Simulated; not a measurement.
## C₄₁O: single-point calculation (part 2 of 2)

Continued. System: C₄₁O (slab, 42 atoms in the cell). Method: DFT PBE+D3(BJ), scalar-relativistic, plane waves, PAW, PAW set soft_1, no spin polarisation; cutoff 420 eV, 4×4×1 k-mesh, Gaussian smearing of 0.05 eV. The structure derives from an entry of the Crystallography Open Database.

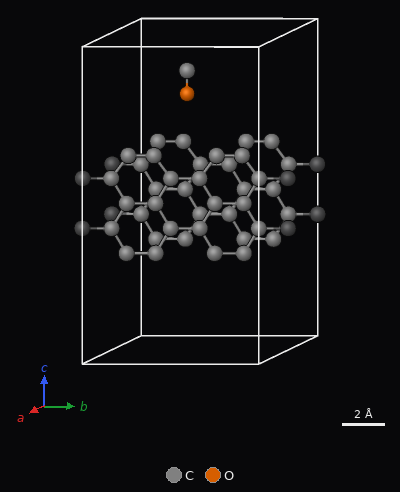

The structure as given in the input (ball-and-stick view of the cell of the calculation, with the vacuum cut short, seen slightly off an axis; neighbours outside the cell are drawn fainter). An atom can appear more than once, as a periodic image.

Output, continued:
```
  k-point 1: bands = ["-26.1086", "-21.2331", "-20.9644", "-20.4841", "-20.2980", "-19.3890", "-19.1430", "-19.0366", "-18.9621", "-18.6220", "-18.4624", "-17.2586", "-17.1907", "-16.9896", "-16.9764", "-16.5798", "-16.4291", "-16.0918", "-15.9569", "-15.3414", "-15.3396", "-14.3026", "-14.2209", "-13.6491", "-13.5887", "-13.4816", "-13.4761", "-12.7806", "-12.7191", "-12.1168", "-12.0844", "-11.2585", "-11.2561", "-11.1813", "-11.0169", "-10.9880", "-10.4287", "-10.3999", "-10.3676", "-10.3471", "-9.9157", "-9.3319", "-9.3002", "-9.2362", "-9.2330", "-9.1374", "-9.1301", "-8.8270", "-8.7467", "-8.7412", "-8.3652", "-8.3070", "-8.1315", "-8.0219", "-7.7365", "-7.7131", "-7.5725", "-7.5705", "-7.5597", "-7.3561", "-7.3127", "-7.0524", "-6.7363", "-6.3774", "-6.3590", "-6.1530", "-5.8681", "-5.3176", "-5.2720", "-4.8578", "-4.8144", "-4.7459", "-4.7069", "-4.6222", "-4.5773", "-4.4322", "-4.1470", "-4.0001", "-3.9311", "-3.8675", "-3.6610", "-3.6220", "-3.4997", "-3.0492", "-2.9036", "-2.4840", "-2.3946", "-1.6165", "-1.6056", "-1.5007", "-1.4687", "-0.8821", "-0.8425", "-0.6853", "-0.5776", "-0.2280", "0.0849", "0.2975", "0.7123", "0.7415", "0.8293", "0.8323", "1.2224", "1.3186", "1.6413", "2.6009", "2.6645", "2.9053", "3.1366", "3.2334", "3.4193", "3.4756", "3.7046", "3.7910", "4.3655", "4.5769", "4.6601", "4.7073", "4.8871", "4.9609", "5.1278", "5.1388", "5.2455", "5.4721", "5.5825", "5.6695", "5.7272"]
  k-point 2: bands = ["-26.1086", "-20.9504", "-20.9485", "-20.7142", "-20.7122", "-19.1298", "-19.1277", "-18.9173", "-18.9150", "-17.9997", "-17.9994", "-17.9925", "-17.9917", "-16.6227", "-16.6204", "-16.5333", "-16.5310", "-16.1027", "-16.1021", "-16.0028", "-16.0025", "-13.3551", "-13.3544", "-13.3466", "-13.3446", "-12.9227", "-12.9209", "-12.8965", "-12.8946", "-12.5052", "-12.5050", "-12.4426", "-12.4426", "-11.2511", "-10.3152", "-10.3138", "-10.2770", "-10.2749", "-10.0030", "-10.0011", "-9.9875", "-9.9834", "-9.5038", "-9.5016", "-9.3616", "-9.3611", "-9.3559", "-9.3543", "-8.7473", "-8.7432", "-7.9281", "-7.9262", "-7.8650", "-7.8633", "-7.8393", "-7.8371", "-7.6421", "-7.6394", "-7.3712", "-7.3708", "-7.3696", "-7.3689", "-6.2101", "-6.2048", "-6.1480", "-5.4827", "-5.4823", "-5.4781", "-5.4778", "-5.1054", "-5.0999", "-4.8522", "-4.8208", "-4.6094", "-4.6003", "-4.2084", "-4.2052", "-4.0323", "-4.0321", "-3.8844", "-3.8830", "-3.5913", "-3.5908", "-3.5843", "-3.5840", "-1.9859", "-1.9855", "-1.9613", "-1.9567", "-1.1109", "-1.0965", "-1.0846", "-1.0791", "-0.0657", "-0.0596", "0.2654", "0.2666", "0.7094", "0.7433", "0.8909", "0.8951", "0.9132", "0.9155", "1.2725", "1.2739", "1.5501", "1.5538", "3.0148", "3.0991", "3.6849", "3.7036", "3.8149", "3.9425", "4.1257", "4.1574", "4.1698", "4.1833", "4.2092", "4.2352", "4.8035", "4.9025", "4.9700", "5.1616", "5.6639", "5.7245", "5.8985", "5.9205"]
  k-point 9: bands = ["-26.1086", "-20.9023", "-20.9000", "-20.7668", "-20.7644", "-19.0839", "-19.0811", "-18.9679", "-18.9649", "-18.0989", "-18.0982", "-17.8881", "-17.8876", "-16.6126", "-16.6099", "-16.5540", "-16.5504", "-16.0728", "-16.0727", "-16.0220", "-16.0211", "-13.3661", "-13.3643", "-13.3381", "-13.3357", "-12.9475", "-12.9457", "-12.8678", "-12.8653", "-12.4968", "-12.4967", "-12.4491", "-12.4489", "-11.2512", "-10.3130", "-10.3103", "-10.2847", "-10.2839", "-9.9960", "-9.9948", "-9.9946", "-9.9880", "-9.3717", "-9.3698", "-9.3436", "-9.3430", "-9.2060", "-9.2032", "-8.7478", "-8.7434", "-8.3108", "-8.3086", "-7.8521", "-7.8514", "-7.8507", "-7.8464", "-7.3762", "-7.3761", "-7.3692", "-7.3680", "-7.3527", "-7.3503", "-6.5784", "-6.5752", "-6.1637", "-6.1569", "-6.1445", "-4.8789", "-4.8766", "-4.8641", "-4.8357", "-4.6790", "-4.6706", "-4.6571", "-4.6557", "-4.5775", "-4.5693", "-4.1452", "-4.1450", "-3.7695", "-3.7682", "-3.6734", "-3.6727", "-3.3226", "-3.3222", "-2.0886", "-2.0841", "-1.8676", "-1.8671", "-1.2089", "-1.1898", "-1.0007", "-0.9986", "-0.0788", "-0.0747", "0.3627", "0.3638", "0.6419", "0.6518", "0.7202", "0.7351", "0.9488", "0.9498", "1.5570", "1.5582", "1.6550", "1.6556", "3.2328", "3.3921", "3.7402", "3.7443", "4.0616", "4.1883", "4.2020", "4.3540", "4.3695", "4.5110", "4.6212", "4.6302", "4.7313", "4.7415", "5.0544", "5.1583", "5.2426", "5.2638", "5.3849", "5.3868"]
```

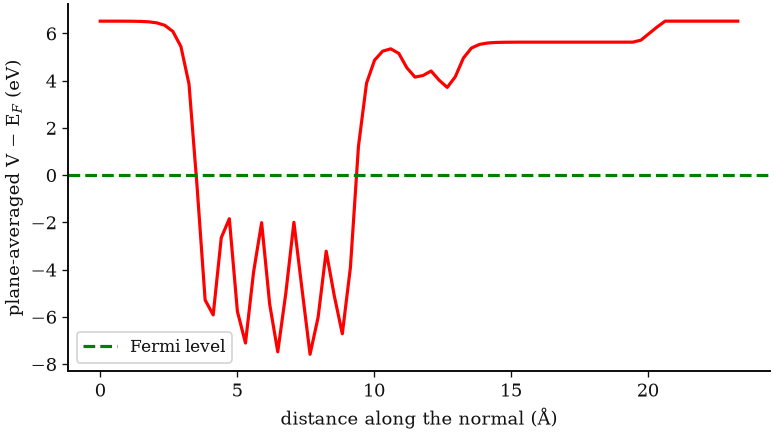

Plane average of the electrostatic potential energy of an electron across the cell, from the Fermi level. The vacuum level lies 5.63 eV above the Fermi level on the upper side and 6.52 eV on the lower.

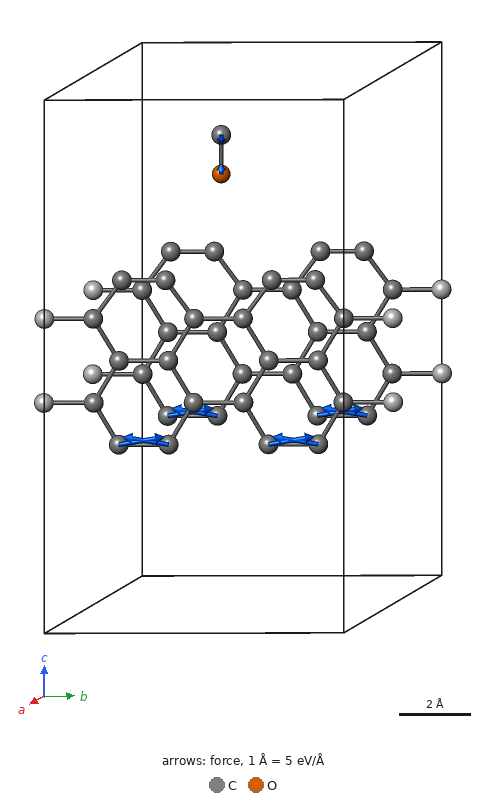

Forces on the atoms as blue arrows (ball-and-stick view of the cell of the calculation, with the vacuum cut short, seen slightly off an axis; neighbours outside the cell are drawn fainter); the smallest are left out. The largest act on C1, C2, C3, C4, C5, C6 and 2 more (6.72 eV/Å). Atoms are counted from 1 in the order of the input and aren't labelled in the picture. The geometry is not a stationary point of this energy.

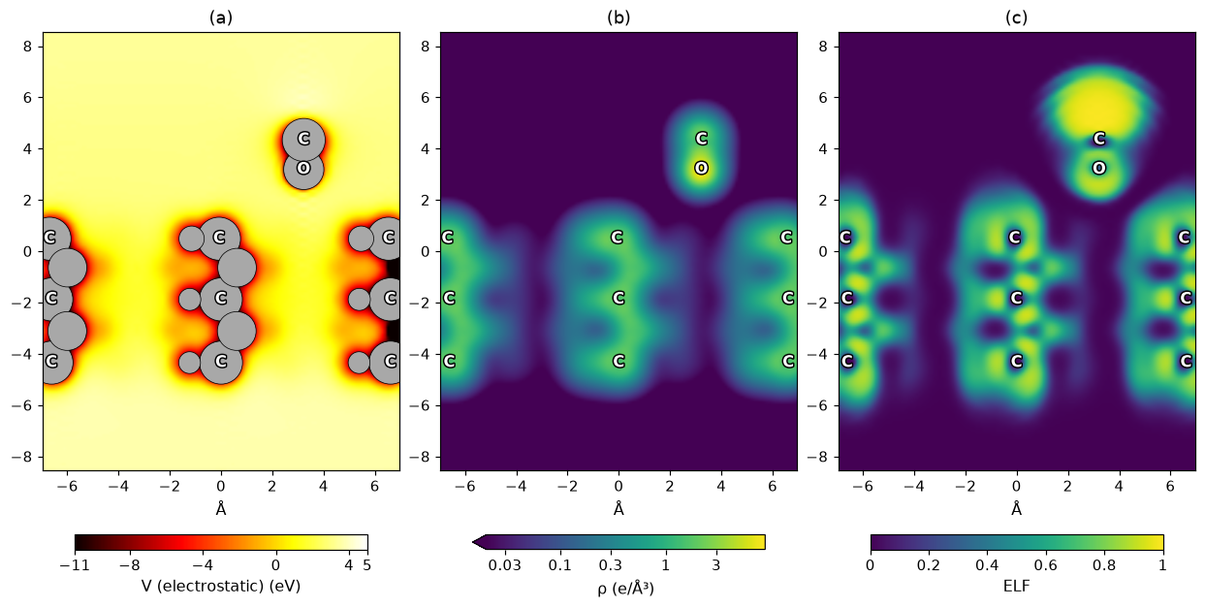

(a) electrostatic potential (local pseudopotential plus Hartree) felt by an electron; (b) valence electron density; (c) ELF on the (110) plane of the calculation cell, a cut from vacuum to vacuum. Grey discs, where drawn, cover atomic cores. Atoms in the plane: C and O. C–O (1.15 Å): ρ is about 4 e/Å³ halfway; the ELF peaks at about 0.85 between the atoms (inside overlapping PAW spheres, so only a guide); a double or triple bond. The density dies away to nearly zero in the vacuum. The plotted fields are those of the smooth pseudo-waves, so they aren't physical inside the PAW spheres.

This output came from the following input.

Input:
```yaml
crystal:
  lattice:
    - [7.294648438, 0.0, 0.0]
    - [-3.3317658956, 7.8620301879, 0.0]
    - [0.0, 0.0, 23.5809581752]
  atoms:
    - { symbol: C, position: [0.250089967, 0.1666966556, 0.1696283913] }
    - { symbol: C, position: [0.250089967, 0.6666966556, 0.1696283913] }
    - { symbol: C, position: [0.750089967, 0.1666966556, 0.1696283913] }
    - { symbol: C, position: [0.750089967, 0.6666966556, 0.1696283913] }
    - { symbol: C, position: [0.2499100331, 0.3333033444, 0.1696283913] }
    - { symbol: C, position: [0.2499100331, 0.8333033444, 0.1696283913] }
    - { symbol: C, position: [0.749910033, 0.3333033444, 0.1696283913] }
    - { symbol: C, position: [0.7499100331, 0.8333033444, 0.1696283913] }
    - { symbol: C, position: [0.250089967, 0.4166966557, 0.2218942371] }
    - { symbol: C, position: [0.250089967, 0.9166966557, 0.2218942371] }
    - { symbol: C, position: [0.750089967, 0.4166966557, 0.2218942371] }
    - { symbol: C, position: [0.750089967, 0.9166966557, 0.2218942371] }
    - { symbol: C, position: [0.2499100331, 0.0833033444, 0.2218942371] }
    - { symbol: C, position: [0.2499100331, 0.5833033444, 0.2218942371] }
    - { symbol: C, position: [0.7499100331, 0.0833033444, 0.2218942371] }
    - { symbol: C, position: [0.7499100331, 0.5833033444, 0.2218942371] }
    - { symbol: C, position: [0.2500106167, 0.167658483, 0.2741412246] }
    - { symbol: C, position: [0.2500106167, 0.667658483, 0.2741412246] }
    - { symbol: C, position: [0.7500106167, 0.167658483, 0.2741412246] }
    - { symbol: C, position: [0.7500106167, 0.667658483, 0.2741412246] }
    - { symbol: C, position: [0.2499893833, 0.332341517, 0.2741412246] }
    - { symbol: C, position: [0.2499893833, 0.832341517, 0.2741412246] }
    - { symbol: C, position: [0.7499893833, 0.332341517, 0.2741412246] }
    - { symbol: C, position: [0.7499893833, 0.832341517, 0.2741412246] }
    - { symbol: C, position: [0.2500643134, 0.4183240205, 0.326619241] }
    - { symbol: C, position: [0.2500643134, 0.9183240205, 0.326619241] }
    - { symbol: C, position: [0.7500643134, 0.4183240205, 0.326619241] }
    - { symbol: C, position: [0.7500643134, 0.9183240205, 0.326619241] }
    - { symbol: C, position: [0.2499356866, 0.0816759795, 0.326619241] }
    - { symbol: C, position: [0.2499356866, 0.5816759795, 0.326619241] }
    - { symbol: C, position: [0.7499356866, 0.0816759795, 0.326619241] }
    - { symbol: C, position: [0.7499356866, 0.5816759795, 0.326619241] }
    - { symbol: C, position: [0.2498811853, 0.1772167639, 0.3744953072] }
    - { symbol: C, position: [0.2498811853, 0.6772167639, 0.3744953072] }
    - { symbol: C, position: [0.7498811853, 0.1772167639, 0.3744953072] }
    - { symbol: C, position: [0.7498811853, 0.6772167639, 0.3744953072] }
    - { symbol: C, position: [0.2501188147, 0.3227832361, 0.3744953072] }
    - { symbol: C, position: [0.2501188147, 0.8227832361, 0.3744953072] }
    - { symbol: C, position: [0.7501188147, 0.3227832361, 0.3744953072] }
    - { symbol: C, position: [0.7501188147, 0.8227832361, 0.3744953072] }
    - { symbol: O, position: [0.4998811853, 0.4272167639, 0.4889944713] }
    - { symbol: C, position: [0.4998811853, 0.4272167639, 0.5377626338] }
basis:
  ecutwfc: 420
kpoints:
  mp_grid: { grid: [4, 4, 1] }
hamiltonian:
  xc: pbe
  pseudopotentials: { kind: paw, paw: { folder: soft_1 } }
  dispersion: d3bj
scf:
  occupations: { method: gaussian, width: 0.05 }
output:
  forces: true
  eigenvalues: true
  write_density: true
  write_potential: true
  elf: true
  volumetric_format: npy
efield:
  axis: 3
  dipole_correction: true
  ramp_width: 0.04
```

Launch command:
```bash
dft run input.yaml --threads 4 --pin off --max-ram 12288MiB --backend cpu --events-out ev --progress --plain --runs-dir out
```

Summary:

```csv
quantity,value
outcome,converged
electrons treated,170
free energy,−10820.0800 eV
"vacuum level above the Fermi level, top face",5.63 eV
"vacuum level above the Fermi level, bottom face",6.52 eV
Fermi energy,−2.560 eV
gap on the k-point mesh,0.01 eV
vacuum level above the Fermi level (upper face),5.63 eV
largest force (length of the vector),6.718 eV/Å
hardware,"4 threads of Arm Neoverse V2, 24 GiB of memory available, shared host"
wall time,61 s (CPU time 4 min)
peak memory,3.7 GiB
```

Notes:

The program warns: the exchange-correlation potential is rough where the density is thin.
